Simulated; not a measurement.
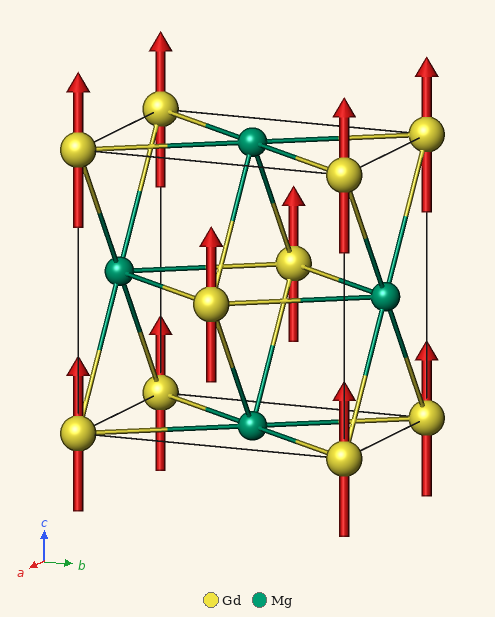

Ball-and-stick model, viewed slightly off an axis. One cell (the run's own, in a reduced setting) is framed, with atoms on its boundary repeated. Arrows are the site magnetic moments above 0.25 μB; longer means larger, and red and blue are up and down (without spin-orbit coupling the axis itself is arbitrary).

This is the lowest state found for GdMg. Computational set-up: unnamed code, DFT, PAW plane waves, PBE, a basis cut at 420 eV, k-points about 0.27 Å⁻¹ apart, Fermi-Dirac smearing of 0.1 eV, collinear spins.

Question: Characterise the magnetic order.

Answer: Ferromagnetic (within this cell). Site moments: 2 Gd +7.2 μB. The net spin moment of the whole cell is 15.1 μB, including what lies between the atoms and on sites without an arrow.

Provenance: a structure as deposited in the Crystallography Open Database, scaled to 104.0 % of the listed volume. What is shown is the relaxed result from DFT, PAW plane waves, PBE.

Time and hardware: the run behind this (4 atoms in its input) took 74 s (wall time) on 2 threads of Arm Neoverse N1, with a peak memory of 0.54 GiB. The host was shared, so the time is rough. The program was a development build.
